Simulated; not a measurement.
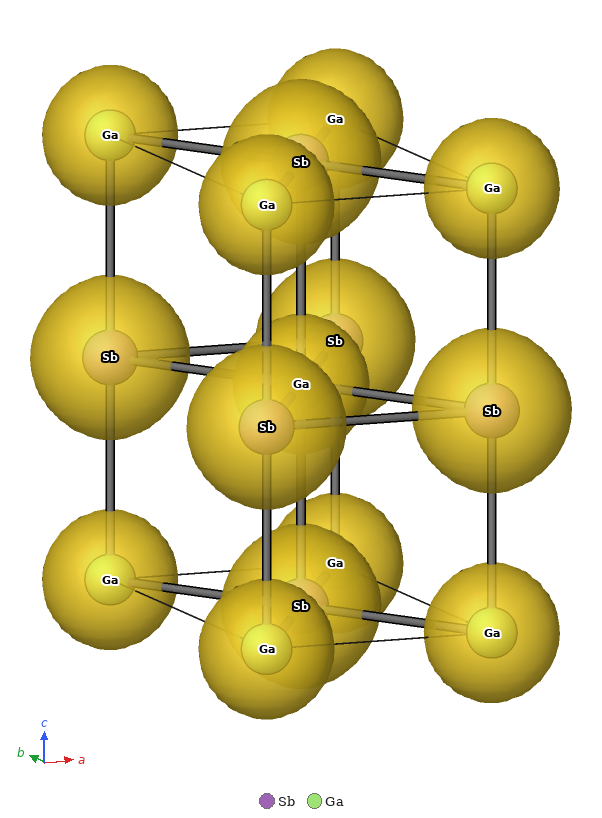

The picture shows: GaSb. Isosurface of the valence pseudo-density at 0.5 e/Å³ (yellow), seen slightly off an axis. Sticks mark near contacts.

Space group Immm; a cell that goes back to a database of computed crystals (as listed there, or changed since), not necessarily the ambient phase.

All numbers below come from Kohn-Sham DFT of a periodic cell, PBE, built-in PAW.

The density is the valence pseudo-density of a PAW calculation; it isn't the true density close to the nuclei.

> What does this surface tell about the bonding?

At this value the density breaks into separate islands; it holds about 75 % of the electrons treated as valence (semicore included). It bridges none of the near contacts. It is pinched off along the shortest Ga–Sb (2.89 Å), Sb–Sb (3.11 Å) and Ga–Sb (3.09 Å) contacts. On the grid the lowest density along these lines, outside the cores, is 0.27 e/Å³ (Ga–Sb, 2.89 Å), 0.24 e/Å³ (Sb–Sb, 3.11 Å) and 0.19 e/Å³ (Ga–Sb, 3.09 Å).

> Does the calculation give a band gap?

It is gapless in this calculation (a metal or semimetal).

The PBE single point behind this (2 atoms in its input) took 6.2 s of wall time on 2 threads of Arm Neoverse V1, with a peak memory of 0.42 GiB. Command: `dft run input.yaml --threads 2 --pin off --max-ram 5120MiB --backend cpu --events-out ev --progress --plain --runs-dir out`. The host was shared, so the time is rough. The program was a development build.
